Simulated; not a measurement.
# ScBi (Fm-3m): convergence with k mesh

Aim: find how far k mesh must go before the results for ScBi settle, at PBE. This setting moves, with any that are tied to it; all else stays.

Program: an electronic-structure code. These are calculated values, not measurements. Logs are shortened: lines on timing, memory, paths and dates and some standing lists are left out, and cuts for length are marked.

### 1 The structure

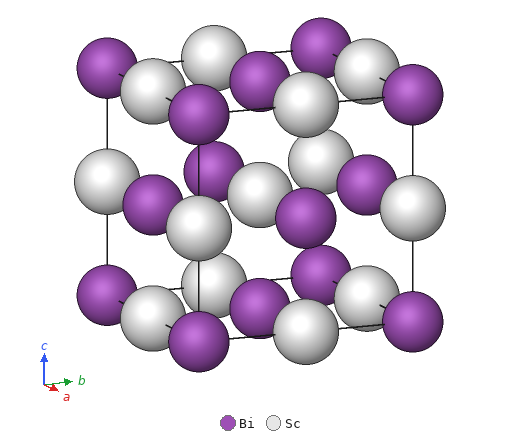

The structure, seen slightly off an axis (bismuth purple, scandium white).

The cell comes from a database or a generator and needn't be the stable form of this composition.

### 2 With k mesh 3 × 3 × 3

File input.yaml:

```yaml
crystal:
  lattice:
    - [0.0, 3.0120973178, 3.0120973178]
    - [3.0120973178, 0.0, 3.0120973178]
    - [3.0120973178, 3.0120973178, 0.0]
  atoms:
    - { symbol: Bi, position: [0.0, 0.0, 0.0] }
    - { symbol: Sc, position: [0.5, 0.5, 0.5] }
hamiltonian:
  xc: pbe
  pseudopotentials: { kind: nc, accuracy: standard }
kpoints:
  mp_grid: { grid: [3, 3, 3] }
scf:
  occupations: { method: methfessel_paxton, width: 0.1 }
output:
  forces: true
  stress: true
  eigenvalues: true
```

Potentials or basis: PseudoDojo standard (PBE files).

Command:

```sh
$ dft run input.yaml --threads 2 --pin off --max-ram 5632MiB --backend cpu --events-out ev --progress --plain --runs-dir out
```

It took 0.65 s on 2 threads of Arm Neoverse V2, shared host; peak memory 0.32 GiB.

What came out:

* Free energy: -3543.9843 eV
* Pressure: 0.4 GPa
* Band gap on the k mesh: none (metal or under the smearing width)

### 3 With k mesh 4 × 4 × 4

input.yaml: that of step 2 with these lines changed.

```diff
@@ -12,3 +12,3 @@
 kpoints:
-  mp_grid: { grid: [3, 3, 3] }
+  mp_grid: { grid: [4, 4, 4] }
 scf:
```

Potentials or basis: PseudoDojo standard (PBE files).

Command:

```sh
$ dft run input.yaml --threads 2 --pin off --max-ram 5632MiB --backend cpu --events-out ev --progress --plain --runs-dir out
```

It took 1.1 s on 2 threads of Arm Neoverse V2, shared host; peak memory 0.34 GiB.

Results:

- Free energy: -3544.1332 eV
- Pressure: 0.3 GPa
- Band gap on the k mesh: none (metal or under the smearing width)

### 4 With k mesh 5 × 5 × 5

input.yaml: that of step 3 with these lines changed.

```diff
@@ -12,3 +12,3 @@
 kpoints:
-  mp_grid: { grid: [4, 4, 4] }
+  mp_grid: { grid: [5, 5, 5] }
 scf:
```

Command:

```sh
$ dft run input.yaml --threads 2 --pin off --max-ram 5632MiB --backend cpu --events-out ev --progress --plain --runs-dir out
```

Wall time 0.99 s (2 threads of Arm Neoverse V2, shared host); peak memory 0.34 GiB.

Results:

- Free energy: -3544.1473 eV
- Pressure: 0.3 GPa
- Band gap on the k mesh: none (metal or under the smearing width)

### 5 With k mesh 6 × 6 × 6

input.yaml: that of step 4 with these lines changed.

```diff
@@ -12,3 +12,3 @@
 kpoints:
-  mp_grid: { grid: [5, 5, 5] }
+  mp_grid: { grid: [6, 6, 6] }
 scf:
```

Command:

```sh
$ dft run input.yaml --threads 2 --pin off --max-ram 5632MiB --backend cpu --events-out ev --progress --plain --runs-dir out
```

Run time: 1.9 s. Hardware: 2 threads of Arm Neoverse V2, shared host; peak memory 0.38 GiB.

Results:

- Free energy: -3544.1547 eV
- Pressure: 0.2 GPa
- Band gap on the k mesh: none (metal or under the smearing width)

### 6 With k mesh 7 × 7 × 7

input.yaml: that of step 5 with these lines changed.

```diff
@@ -12,3 +12,3 @@
 kpoints:
-  mp_grid: { grid: [6, 6, 6] }
+  mp_grid: { grid: [7, 7, 7] }
 scf:
```

Potentials or basis: PseudoDojo standard (PBE files).

Command:

```sh
$ dft run input.yaml --threads 2 --pin off --max-ram 5632MiB --backend cpu --events-out ev --progress --plain --runs-dir out
```

It took 2.2 s on 2 threads of Arm Neoverse V2, shared host; peak memory 0.39 GiB.

The run converged. Its results:

```yaml
Free_energy: -3544.1582 eV
Pressure: 0.2 GPa
Band_gap_on_the_k_mesh: none (metal or under the smearing width)
```

### 7 With k mesh 9 × 9 × 9

input.yaml: that of step 6 with these lines changed.

```diff
@@ -12,3 +12,3 @@
 kpoints:
-  mp_grid: { grid: [7, 7, 7] }
+  mp_grid: { grid: [9, 9, 9] }
 scf:
```

Command:

```sh
$ dft run input.yaml --threads 2 --pin off --max-ram 5632MiB --backend cpu --events-out ev --progress --plain --runs-dir out
```

Run time: 3.7 s. Hardware: 2 threads of Arm Neoverse V2, shared host; peak memory 0.41 GiB.

Results (log left out):

```yaml
Free_energy: -3544.1605 eV
Pressure: 0.2 GPa
Band_gap_on_the_k_mesh: none (metal or under the smearing width)
```

### 8 With k mesh 11 × 11 × 11

input.yaml: that of step 7 with these lines changed.

```diff
@@ -12,3 +12,3 @@
 kpoints:
-  mp_grid: { grid: [9, 9, 9] }
+  mp_grid: { grid: [11, 11, 11] }
 scf:
```

Command:

```sh
$ dft run input.yaml --threads 2 --pin off --max-ram 5632MiB --backend cpu --events-out ev --progress --plain --runs-dir out
```

Run time: 4.1 s. Hardware: 2 threads of Arm Neoverse V2, shared host; peak memory 0.45 GiB.

It converged, with:

| Quantity | Value |
| --- | --- |
| Free energy | -3544.1634 eV |
| Pressure | 0.2 GPa |
| Band gap on the k mesh | none (metal or under the smearing width) |

### 9 With k mesh 13 × 13 × 13

input.yaml: that of step 8 with these lines changed.

```diff
@@ -12,3 +12,3 @@
 kpoints:
-  mp_grid: { grid: [11, 11, 11] }
+  mp_grid: { grid: [13, 13, 13] }
 scf:
```

Potentials or basis: PseudoDojo standard (PBE files).

Command:

```sh
$ dft run input.yaml --threads 2 --pin off --max-ram 5632MiB --backend cpu --events-out ev --progress --plain --runs-dir out
```

The log of the run:

```text
Warning: RAYON_NUM_THREADS=2 ignored (pool sized by the plan → 2); use --threads N
Engine: dft, aarch64-unknown-linux-gnu
Pseudopotentials: kind: nc
Pseudopotential: Bi, nc, valence charge 15, recommended cutoff 897.975746 eV (normal), Bi.nc.paw (PseudoDojo's, or run here from an input of PseudoDojo's; its table is named by hamiltonian.pseudopotentials.accuracy)
Pseudopotential: Sc, nc, valence charge 11, recommended cutoff 1061.244064 eV (normal), Sc.nc.paw (PseudoDojo's, or run here from an input of PseudoDojo's; its table is named by hamiltonian.pseudopotentials.accuracy)
Functional definition: PBE
  parameter kappa = 0.804
  parameter beta = 0.06672455060314922
  exchange = pbe_x(kappa = kappa, mu = beta*pi^2/3)
  correlation = pbe_c(beta = beta)
Crystal: 2 atoms, lattice volume = 54.656 Å³
Basis set: ecut = 1061.244064 eV, 4285 PW (Γ), exchange–correlation on 96×96×96 points (8 copies of the dense FFT grid, shifted against one another)
Bands: 17, of which v1, the nominal top of the filled ones, is band 13 counted from 1 (12 counted from 0)
Symmetry: 48 space group operations
Space group: Fm-3m (ITA 225), of the structure as read, at distance tolerance 3.8e-5 Å
k-points: 84 of 2197
Non-local potential: Bi, projectors of the file, l = 0: 3, l = 1: 2, l = 2: 2, l = 3: 1
Non-local potential: Sc, projectors of the file, l = 0: 2, l = 1: 2, l = 2: 2
Initial density: superposition of atomic densities (chi_scale 0.1, normalization cell, long waves kept (reshape's long-wave potential 0.00 eV rms))
Initial wavefunctions: pseudopotential atomic-orbital guess
Functional: x = pbe(κ = 0.804, μ = 0.2195149727645171), c = pbe(β = 0.06672455060314922)
SCF iter   1: F=—  HF=-3544.433976 eV  |F-HF|=—  |Δ(HF+E_count)|=         —  Δρ=4.15e-2  dr2=1.17e0  ethr=3.10e-3  ⟨swp⟩=5.0  Hψ=6106  notcnv=0
preconditioner: auto → Kerker (q_TF=auto, 2.411 Å⁻¹)  [metal: Δε(μ)=0.014 eV  Ē_g=14.735 eV  σ=0.100 eV  W_gap=0.11  n_scr=14 (ndim 8)  ℏωp=21.3 eV  f_vac=0.000  D(μ)=0.76/eV (n_scr^D=0)]
SCF iter   2: F=—  HF=-3544.180755 eV  |F-HF|=—  |Δ(HF+E_count)|=   2.53e-1  S|Δr|=    0.00e0  Δρ=1.67e-2  dr2=1.31e-1  ethr=3.10e-3  ⟨swp⟩=3.0  Hψ=2626  notcnv=0
preconditioner: auto → none  [insulator: Δε(μ)=0.075 eV  Ē_g=5.877 eV  σ=0.100 eV  W_gap=0.54  n_scr=14 (ndim 8)  ℏωp=14.2 eV  f_vac=0.000  D(μ)=0.56/eV (n_scr^D=0)  ε∞_Penn≈6.8]
SCF iter   3: F=—  HF=-3544.166574 eV  |F-HF|=—  |Δ(HF+E_count)|=   1.42e-2  S|Δr|=    0.00e0  Δρ=8.08e-3  dr2=3.48e-2  ethr=5.04e-4  ⟨swp⟩=2.0  Hψ=2520  notcnv=0
SCF iter   4: F=—  HF=-3544.161203 eV  |F-HF|=—  |Δ(HF+E_count)|=   5.37e-3  S|Δr|=    0.00e0  Δρ=2.34e-3  dr2=1.26e-3  ethr=1.34e-4  ⟨swp⟩=2.0  Hψ=2522  notcnv=0
SCF iter   5: F=—  HF=-3544.161770 eV  |F-HF|=—  |Δ(HF+E_count)|=   5.68e-4  S|Δr|=    0.00e0  Δρ=3.81e-4  dr2=6.50e-5  ethr=4.85e-6  ⟨swp⟩=2.5  Hψ=2141  notcnv=0
SCF iter   6: F=—  HF=-3544.161642 eV  |F-HF|=—  |Δ(HF+E_count)|=   1.28e-4  S|Δr|=    0.00e0  Δρ=1.18e-4  dr2=3.80e-6  ethr=2.50e-7  ⟨swp⟩=2.0  Hψ=1996  notcnv=0
SCF iter   7: F=—  HF=-3544.161641 eV  |F-HF|=—  |Δ(HF+E_count)|=   1.07e-6  S|Δr|=    0.00e0  Δρ=2.61e-5  dr2=1.95e-7  ethr=1.46e-8  ⟨swp⟩=2.2  Hψ=2224  notcnv=0
SCF iter   8: F=-3544.161641 eV  HF=-3544.161641 eV  |F-HF|=2.54e-9  |Δ(HF+E_count)|=   8.57e-8  S|Δr|=    0.00e0  Δρ=3.10e-6  dr2=3.36e-9  ethr=3.85e-10  ⟨swp⟩=5.7  Hψ=6405  notcnv=0
SCF 1 converged in 8 iterations: F = -3544.161641 eV  dr2 = 3.36e-9
SCF converged after 8 iterations
Stability not checked: this state was not tested for a lower state beside it, because cold or Methfessel-Paxton smearing, or corrected tetrahedra, fill the levels in a way that the test cannot read (fill_not_monotonic; see scf.lower_state_search)
Free energy (F): -3544.161641 eV
Harris-Foulkes:  -3544.161641 eV  (|F-HF|=2.54e-9)
Internal energy: -3544.161474 eV  (E = F + TS)
E sigma→0 (E₀):  -3544.161599 eV
Entropy (-TS):   -0.000167 eV (-0.083 meV/atom)
Fermi energy:    10.879232 eV
--- Per-component energies (eV) ---
  E_band       = -246.537060
  E_kinetic    = 1545.409716
  E_local      = -2340.718317  (includes V_loc(G=0)·N_el)
  E_nonlocal   = -352.223440
  E_hartree    = 733.201091
  E_xc         = -804.097437
  E_vxc        = -565.404883  (∫ρ·V_xc dr)
  E_ewald      = -2325.733087
  E_smearing   = -0.000167  (= −TS)
  E_closure    = -0.000000  (closes the sum)
  Σ components = -3544.161641   (vs F -3544.161641, Δ=0.00e0)
--- Forces (eV/Å), atoms counted from 1 ---
  atom   1  Bi    -0.00000000     0.00000000    -0.00000000
  atom   2  Sc     0.00000000    -0.00000000    -0.00000000
  max |Σ_I F_I| component: 8.84e-29 eV/Å
--- Stress (GPa, compression-positive) ---
        0.171812       0.000000      -0.000000
        0.000000       0.171812      -0.000000
       -0.000000       0.000000       0.171812
  P = ⅓ Tr σ = 0.1718 GPa (1.718 kbar)
--- Band table (eV; the first three rows and the last of 84) ---
  k-point 0: bands = ["-39.3299", "-17.9441", "-17.9441", "-17.9441", "-11.3518", "-11.3518", "-11.2990", "-11.2990", "-11.2990", "-0.7549", "11.5849", "11.5849", "11.5849", "11.9403", "11.9403", "12.1059", "12.1059"]
  k-point 1: bands = ["-39.3298", "-17.9460", "-17.9448", "-17.9448", "-11.3504", "-11.3504", "-11.2985", "-11.2981", "-11.2981", "-0.7002", "10.9580", "11.2523", "11.2523", "11.7006", "11.7006", "12.0626", "12.7666"]
  k-point 2: bands = ["-39.3296", "-17.9510", "-17.9466", "-17.9466", "-11.3464", "-11.3464", "-11.2972", "-11.2955", "-11.2955", "-0.5414", "9.7872", "10.6444", "10.6444", "11.7958", "11.7958", "12.0690", "13.5319"]
  k-point 83: bands = ["-39.3278", "-17.9637", "-17.9606", "-17.9599", "-11.3504", "-11.3287", "-11.2915", "-11.2867", "-11.2708", "0.6297", "7.8175", "8.1751", "8.7103", "12.3131", "12.4346", "12.7666", "12.8336"]
```

Wall time 6 s (2 threads of Arm Neoverse V2, shared host); peak memory 0.49 GiB.

What came out:

```yaml
Free_energy: -3544.1616 eV
Pressure: 0.2 GPa
Band_gap_on_the_k_mesh: none (metal or under the smearing width)
```

### 10 The series at a glance

| k mesh | energy less the tightest run, at zero smearing (meV/atom) | pressure (GPa) | SCF cycles | CPU time (s) | peak memory (GiB) |
| --- | --- | --- | --- | --- | --- |
| 3 × 3 × 3 | 89.42 | 0.39 | 9 | 1.1 | 0.32 |
| 4 × 4 × 4 | 14.20 | 0.26 | 9 | 2.1 | 0.34 |
| 5 × 5 × 5 | 7.38 | 0.27 | 8 | 1.8 | 0.34 |
| 6 × 6 × 6 | 3.64 | 0.22 | 9 | 3.5 | 0.38 |
| 7 × 7 × 7 | 1.80 | 0.21 | 9 | 4.2 | 0.39 |
| 9 × 9 × 9 | 0.71 | 0.17 | 9 | 7.2 | 0.41 |
| 11 × 11 × 11 | -0.82 | 0.16 | 8 | 8.1 | 0.45 |
| 13 × 13 × 13 | 0.00 | 0.17 | 8 | 12 | 0.49 |

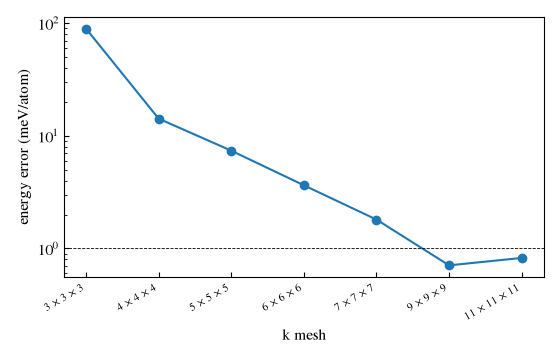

Size of the energy error against the tightest run, which is left out; errors under 0.01 meV/atom are drawn at 0.01, and the dashed line marks 1 meV/atom.

Against the tightest run, the energy stays within 1 meV/atom from 9 × 9 × 9 on; the pressure stays within 0.1 GPa from 4 × 4 × 4 on. Meshes of other sizes hit other points, so gaps and Fermi surfaces needn't settle smoothly. The tightest run that finished is the yardstick and may itself not be fully converged.

Caveats: spin-orbit coupling is left out, which moves the levels of the heavy elements.
